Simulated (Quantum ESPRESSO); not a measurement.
**Run report: TaN, single-point calculation (part 2 of 3)**

TaN (P6₃mc, 4 atoms in the cell); Kohn-Sham DFT of a periodic cell, PBE, DFT+U, GBRV 1.5 PBE, spin-polarised (Quantum ESPRESSO 7.5); cutoff 612.26 eV, 4×4×2 k-mesh, Gaussian smearing of 0.05 eV, collinear spins. The structure derives from an entry of the Crystallography Open Database.

Geometry of the input (Å; fractional positions):
```
3.0500  0.0000  0.0000
-1.5250  2.6414  0.0000
0.0000  0.0000  4.9400
Ta 0.3333  0.6667  0.0000
Ta 0.6667  0.3333  0.5000
N  0.3333  0.6667  0.3850
N  0.6667  0.3333  0.8850
```

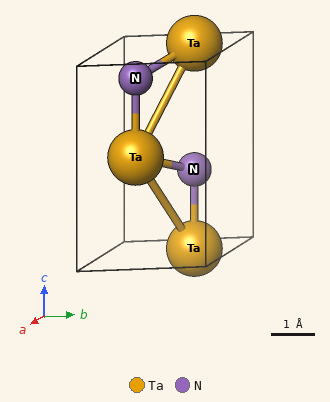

The structure as given in the input (ball-and-stick view of the cell of the calculation, seen slightly off an axis).

### The program's output, continued
```
     =================== HUBBARD OCCUPATIONS ===================
     ------------------------ ATOM    1 ------------------------
     Tr[ns(  1)] (up, down, total) =   2.00000  0.00000  2.00000
     Atomic magnetic moment for atom   1 =   2.00000
     SPIN  1
     eigenvalues:
      -0.000 -0.000  0.000  1.000  1.000
     eigenvectors (columns):
       0.000  0.001  1.000 -0.002  0.001
      -0.253 -0.872  0.001 -0.001 -0.420
       0.871 -0.253  0.001  0.420 -0.000
       0.404 -0.116 -0.002 -0.907  0.000
      -0.117 -0.403 -0.000 -0.000  0.908
     occupation matrix ns (before diag.):
       0.000 -0.000 -0.001  0.002  0.001
      -0.000  0.176 -0.000  0.001 -0.381
      -0.001 -0.000  0.177 -0.381 -0.000
       0.002  0.001 -0.381  0.823  0.000
       0.001 -0.381 -0.000  0.000  0.824
     SPIN  2
     eigenvalues:
       0.000  0.000  0.000  0.000  0.000
     eigenvectors (columns):
       1.000  0.000  0.000  0.000  0.000
       0.000  1.000  0.000  0.000  0.000
       0.000  0.000  1.000  0.000  0.000
       0.000  0.000  0.000  1.000  0.000
       0.000  0.000  0.000  0.000  1.000
     occupation matrix ns (before diag.):
       0.000  0.000  0.000  0.000  0.000
       0.000  0.000  0.000  0.000  0.000
       0.000  0.000  0.000  0.000  0.000
       0.000  0.000  0.000  0.000  0.000
       0.000  0.000  0.000  0.000  0.000
     ------------------------ ATOM    2 ------------------------
     Tr[ns(  2)] (up, down, total) =   0.00000  2.00000  2.00000
     Atomic magnetic moment for atom   2 =  -2.00000
     SPIN  1
     eigenvalues:
       0.000  0.000  0.000  0.000  0.000
     eigenvectors (columns):
       1.000  0.000  0.000  0.000  0.000
       0.000  1.000  0.000  0.000  0.000
       0.000  0.000  1.000  0.000  0.000
       0.000  0.000  0.000  1.000  0.000
       0.000  0.000  0.000  0.000  1.000
     occupation matrix ns (before diag.):
       0.000  0.000  0.000  0.000  0.000
       0.000  0.000  0.000  0.000  0.000
       0.000  0.000  0.000  0.000  0.000
       0.000  0.000  0.000  0.000  0.000
       0.000  0.000  0.000  0.000  0.000
     SPIN  2
     eigenvalues:
      -0.000  0.000  0.000  1.000  1.000
     eigenvectors (columns):
      -0.023  1.000 -0.005  0.000  0.002
      -0.265 -0.011 -0.868 -0.000  0.420
      -0.867 -0.018  0.266 -0.420 -0.000
       0.402  0.009 -0.123 -0.907 -0.000
       0.123  0.003  0.402 -0.000  0.907
     occupation matrix ns (before diag.):
       0.000  0.001 -0.000 -0.000  0.002
       0.001  0.177  0.000  0.000  0.381
      -0.000  0.000  0.177  0.381 -0.000
      -0.000  0.000  0.381  0.823 -0.000
       0.002  0.381 -0.000 -0.000  0.823

     Number of occupied Hubbard levels =    4.0000

     negative rho (up, down):  9.381E-02 9.381E-02

     total energy              =    -322.82252490 Ry
     estimated scf accuracy    <       1.71068151 Ry

     total magnetization       =    -0.00 Bohr mag/cell
     absolute magnetization    =     2.14 Bohr mag/cell

     iteration #  2     ecut=    45.00 Ry     beta= 0.30
     Davidson diagonalization with overlap
     ethr =  4.75E-03,  avg # of iterations =  1.9

     negative rho (up, down):  9.465E-02 9.465E-02

     total energy              =    -322.56457551 Ry
     estimated scf accuracy    <       0.85360754 Ry

     total magnetization       =    -0.00 Bohr mag/cell
     absolute magnetization    =     1.48 Bohr mag/cell

     iteration #  3     ecut=    45.00 Ry     beta= 0.30
     Davidson diagonalization with overlap
     ethr =  2.37E-03,  avg # of iterations =  1.0

     negative rho (up, down):  9.622E-02 9.622E-02

     total energy              =    -323.00708753 Ry
     estimated scf accuracy    <       0.53541637 Ry

     total magnetization       =     0.00 Bohr mag/cell
     absolute magnetization    =     1.36 Bohr mag/cell

     iteration #  4     ecut=    45.00 Ry     beta= 0.30
     Davidson diagonalization with overlap
     ethr =  1.49E-03,  avg # of iterations =  1.0

     negative rho (up, down):  9.737E-02 9.737E-02

     total energy              =    -323.15375555 Ry
     estimated scf accuracy    <       0.13264660 Ry

     total magnetization       =    -0.00 Bohr mag/cell
     absolute magnetization    =     1.06 Bohr mag/cell

     iteration #  5     ecut=    45.00 Ry     beta= 0.30
     Davidson diagonalization with overlap
     ethr =  3.68E-04,  avg # of iterations =  1.0

     negative rho (up, down):  9.734E-02 9.734E-02

     total energy              =    -323.17155334 Ry
     estimated scf accuracy    <       0.00562908 Ry

     total magnetization       =    -0.00 Bohr mag/cell
     absolute magnetization    =     0.76 Bohr mag/cell

     iteration #  6     ecut=    45.00 Ry     beta= 0.30
     Davidson diagonalization with overlap
     ethr =  1.56E-05,  avg # of iterations =  1.5

     negative rho (up, down):  9.719E-02 9.719E-02

     total energy              =    -323.17201491 Ry
     estimated scf accuracy    <       0.00107095 Ry

     total magnetization       =     0.00 Bohr mag/cell
     absolute magnetization    =     0.59 Bohr mag/cell

     iteration #  7     ecut=    45.00 Ry     beta= 0.30
     Davidson diagonalization with overlap
     ethr =  2.97E-06,  avg # of iterations =  3.6

     negative rho (up, down):  9.724E-02 9.724E-02

     total energy              =    -323.17432330 Ry
     estimated scf accuracy    <       0.00180752 Ry

     total magnetization       =     0.00 Bohr mag/cell
     absolute magnetization    =     0.56 Bohr mag/cell

     iteration #  8     ecut=    45.00 Ry     beta= 0.30
     Davidson diagonalization with overlap
     ethr =  2.97E-06,  avg # of iterations =  2.0

     negative rho (up, down):  9.725E-02 9.725E-02

     total energy              =    -323.17520918 Ry
     estimated scf accuracy    <       0.00039360 Ry

     total magnetization       =     0.00 Bohr mag/cell
     absolute magnetization    =     0.40 Bohr mag/cell

     iteration #  9     ecut=    45.00 Ry     beta= 0.30
     Davidson diagonalization with overlap
     ethr =  1.09E-06,  avg # of iterations =  1.5

     negative rho (up, down):  9.725E-02 9.725E-02

     total energy              =    -323.17538405 Ry
     estimated scf accuracy    <       0.00031548 Ry

     total magnetization       =    -0.00 Bohr mag/cell
     absolute magnetization    =     0.33 Bohr mag/cell

     iteration # 10     ecut=    45.00 Ry     beta= 0.30
     Davidson diagonalization with overlap
     ethr =  8.76E-07,  avg # of iterations =  1.0

     negative rho (up, down):  9.720E-02 9.720E-02

     total energy              =    -323.17554812 Ry
     estimated scf accuracy    <       0.00028401 Ry

     total magnetization       =     0.00 Bohr mag/cell
     absolute magnetization    =     0.33 Bohr mag/cell

     iteration # 11     ecut=    45.00 Ry     beta= 0.30
     Davidson diagonalization with overlap
     ethr =  7.89E-07,  avg # of iterations =  2.0

     negative rho (up, down):  9.719E-02 9.719E-02

     total energy              =    -323.17576822 Ry
     estimated scf accuracy    <       0.00009103 Ry

     total magnetization       =    -0.00 Bohr mag/cell
     absolute magnetization    =     0.24 Bohr mag/cell

     iteration # 12     ecut=    45.00 Ry     beta= 0.30
     Davidson diagonalization with overlap
     ethr =  2.53E-07,  avg # of iterations =  1.9

     negative rho (up, down):  9.717E-02 9.717E-02

     total energy              =    -323.17580745 Ry
     estimated scf accuracy    <       0.00006867 Ry

     total magnetization       =     0.00 Bohr mag/cell
     absolute magnetization    =     0.21 Bohr mag/cell

     iteration # 13     ecut=    45.00 Ry     beta= 0.30
     Davidson diagonalization with overlap
     ethr =  1.91E-07,  avg # of iterations =  2.0

     negative rho (up, down):  9.717E-02 9.717E-02

     total energy              =    -323.17584806 Ry
     estimated scf accuracy    <       0.00001069 Ry

     total magnetization       =     0.00 Bohr mag/cell
     absolute magnetization    =     0.17 Bohr mag/cell

     iteration # 14     ecut=    45.00 Ry     beta= 0.30
     Davidson diagonalization with overlap
     ethr =  2.97E-08,  avg # of iterations =  1.1

     negative rho (up, down):  9.716E-02 9.716E-02

     total energy              =    -323.17584459 Ry
     estimated scf accuracy    <       0.00000260 Ry

     total magnetization       =    -0.00 Bohr mag/cell
     absolute magnetization    =     0.17 Bohr mag/cell

     iteration # 15     ecut=    45.00 Ry     beta= 0.30
     Davidson diagonalization with overlap
     ethr =  7.21E-09,  avg # of iterations =  2.0

     negative rho (up, down):  9.716E-02 9.716E-02

     total energy              =    -323.17585310 Ry
     estimated scf accuracy    <       0.00000028 Ry

     total magnetization       =     0.00 Bohr mag/cell
     absolute magnetization    =     0.16 Bohr mag/cell

     iteration # 16     ecut=    45.00 Ry     beta= 0.30
     Davidson diagonalization with overlap
     ethr =  7.68E-10,  avg # of iterations =  2.0

     negative rho (up, down):  9.716E-02 9.716E-02

     Magnetic moment per site  (integrated on atomic sphere of radius R)
     atom   1 (R=0.250)  charge=  7.5543  magn=  0.0222
     atom   2 (R=0.250)  charge=  7.5543  magn= -0.0222
     atom   3 (R=0.250)  charge=  4.3433  magn= -0.0006
     atom   4 (R=0.250)  charge=  4.3433  magn=  0.0006

     End of self-consistent calculation

     =================== HUBBARD OCCUPATIONS ===================
     ------------------------ ATOM    1 ------------------------
     Tr[ns(  1)] (up, down, total) =   3.26752  3.20492  6.47244
     Atomic magnetic moment for atom   1 =   0.06259
     SPIN  1
     eigenvalues:
       0.570  0.570  0.708  0.710  0.710
     eigenvectors (columns):
       0.000  0.000  1.000 -0.001 -0.001
      -0.820  0.202 -0.000 -0.522  0.119
      -0.202 -0.820 -0.000 -0.119 -0.522
      -0.128 -0.520  0.001  0.187  0.824
      -0.520  0.128  0.000  0.824 -0.187
     occupation matrix ns (before diag.):
       0.708  0.000  0.000 -0.000 -0.000
       0.000  0.610 -0.000 -0.000 -0.063
       0.000 -0.000  0.610 -0.063 -0.000
      -0.000 -0.000 -0.063  0.670 -0.000
      -0.000 -0.063 -0.000 -0.000  0.670
     SPIN  2
     eigenvalues:
       0.551  0.551  0.701  0.701  0.701
     eigenvectors (columns):
       0.000 -0.000 -1.000 -0.001  0.000
       0.255 -0.811 -0.000 -0.135 -0.509
      -0.811 -0.255  0.000 -0.509  0.135
      -0.502 -0.158 -0.000  0.822 -0.218
       0.158 -0.502  0.000  0.218  0.822
     occupation matrix ns (before diag.):
       0.701 -0.000  0.000 -0.000 -0.000
      -0.000  0.592  0.000  0.000 -0.068
       0.000  0.000  0.592 -0.068  0.000
      -0.000  0.000 -0.068  0.660  0.000
      -0.000 -0.068  0.000  0.000  0.660
     ------------------------ ATOM    2 ------------------------
     Tr[ns(  2)] (up, down, total) =   3.20491  3.26752  6.47243
     Atomic magnetic moment for atom   2 =  -0.06261
     SPIN  1
     eigenvalues:
       0.551  0.551  0.701  0.701  0.701
     eigenvectors (columns):
       0.000  0.000 -1.000  0.000 -0.000
      -0.601 -0.601  0.000  0.492  0.188
       0.601 -0.601  0.000  0.188 -0.492
      -0.373  0.372  0.000  0.304 -0.794
       0.372  0.373  0.000  0.794  0.304
     occupation matrix ns (before diag.):
       0.701  0.000  0.000  0.000 -0.000
       0.000  0.592  0.000 -0.000  0.068
       0.000  0.000  0.592  0.068 -0.000
       0.000 -0.000  0.068  0.660  0.000
      -0.000  0.068 -0.000  0.000  0.660
     SPIN  2
     eigenvalues:
       0.570  0.570  0.708  0.710  0.710
     eigenvectors (columns):
      -0.000  0.000  1.000 -0.000 -0.000
       0.368  0.760  0.000 -0.210  0.492
       0.760 -0.368 -0.000 -0.492 -0.210
      -0.482  0.233 -0.000 -0.777 -0.331
      -0.233 -0.482  0.000 -0.331  0.777
     occupation matrix ns (before diag.):
       0.708 -0.000  0.000  0.000  0.000
      -0.000  0.610 -0.000  0.000  0.063
       0.000 -0.000  0.610  0.063  0.000
       0.000  0.000  0.063  0.670 -0.000
       0.000  0.063  0.000 -0.000  0.670

     Number of occupied Hubbard levels =   12.9449

 ------ SPIN UP ------------

          k = 0.0000 0.0000 0.0000 (  1387 PWs)   bands (ev):

   -45.6138 -45.5465 -13.3206 -12.2469 -12.2469 -12.0494 -12.0493 -11.9491
     3.3358   3.9724  13.2827  13.2827  13.6708  14.3882  14.3882  14.9720
    21.7542  21.7542  22.3188  24.5591  25.2313  25.2313  27.0080  28.2040
    29.1688  29.1688  32.9279  32.9279  33.1696

          k = 0.0000 0.0000-0.3087 (  1364 PWs)   bands (ev):

   -45.5684 -45.5399 -12.6963 -12.6576 -12.1653 -12.1653 -12.1313 -12.1313
     4.0611   4.0810  13.2155  13.2341  13.7087  13.7087  13.7416  13.7416
    23.7640  23.7640  23.8733  23.8733  24.3724  24.4210  29.2053  29.2319
    29.9898  29.9898  30.0296  30.0296  34.3659

          k = 0.0000 0.2887 0.0000 (  1367 PWs)   bands (ev):

   -45.5443 -45.4804 -13.2154 -12.7919 -12.6389 -12.4018 -12.1432 -12.0587
     4.1856   4.9092  12.6432  13.8846  14.1466  14.9182  15.2923  15.7054
    19.2431  21.6738  22.1693  24.4987  25.9654  26.1163  28.0467  28.9826
    29.8905  30.5930  31.8688  32.5517  33.5500

          k = 0.0000 0.2887-0.3087 (  1374 PWs)   bands (ev):

   -45.5226 -45.4986 -12.9914 -12.9810 -12.3589 -12.3452 -12.2928 -12.2588
     4.8231   4.8415  12.4880  12.5273  14.5685  14.5892  14.8295  14.8558
    22.2251  22.3048  23.5325  23.6351  25.5311  25.5770  29.4118  29.4306
    30.4945  30.5391  30.7723  30.8012  35.2028

          k = 0.0000-0.5774 0.0000 (  1376 PWs)   bands (ev):

   -45.5563 -45.4401 -13.3950 -13.2215 -12.7212 -12.5354 -12.2865 -12.2381
     4.5744   5.2529  12.9798  13.4892  14.7101  16.0400  16.4144  17.2844
    19.8239  21.2786  22.7921  24.0267  24.4180  26.3322  26.8447  26.9322
    28.6707  29.0377  33.0332  33.8515  36.5376

          k = 0.0000-0.5774-0.3087 (  1380 PWs)   bands (ev):

   -45.5194 -45.4939 -13.4297 -13.4087 -12.4096 -12.3761 -12.3346 -12.3082
     5.0242   5.0510  12.3736  12.4513  15.8957  15.9050  15.9189  15.9290
    21.8554  21.9172  24.6818  24.7571  24.8172  24.9037  27.4301  27.4610
    28.2658  28.3026  32.4749  32.4952  35.6166

          k = 0.2500 0.1443 0.0000 (  1367 PWs)   bands (ev):

   -45.5443 -45.4804 -13.2154 -12.7919 -12.6389 -12.4018 -12.1432 -12.0587
     4.1856   4.9092  12.6432  13.8846  14.1466  14.9182  15.2923  15.7054
    19.2431  21.6737  22.1693  24.4987  25.9654  26.1163  28.0467  28.9826
    29.8905  30.5930  31.8688  32.5517  33.5500

          k = 0.2500 0.1443-0.3087 (  1374 PWs)   bands (ev):

   -45.5226 -45.4986 -12.9914 -12.9810 -12.3589 -12.3452 -12.2928 -12.2588
     4.8231   4.8415  12.4880  12.5273  14.5685  14.5892  14.8295  14.8558
    22.2251  22.3048  23.5325  23.6351  25.5311  25.5770  29.4118  29.4306
    30.4945  30.5391  30.7723  30.8012  35.2030

          k = 0.2500 0.4330 0.0000 (  1368 PWs)   bands (ev):

   -45.5136 -45.4282 -13.2569 -13.1396 -12.7706 -12.6957 -12.4431 -12.2701
     4.9457   5.3870  13.3933  13.9276  14.9527  15.3999  15.7355  17.1104
    19.4034  20.5027  22.1075  23.1360  23.7653  26.1938  29.0146  29.3840
    30.0684  30.3951  32.1403  33.0523  35.6231

          k = 0.2500 0.4330-0.3087 (  1364 PWs)   bands (ev):
```

Run time: the PBE+U single point behind this (4 atoms in its input) took 47 s of wall time on one thread of Arm Neoverse V2. Command: `OMP_NUM_THREADS=1 pw.x -in pw.in > pw.out`. The host was shared with other jobs.
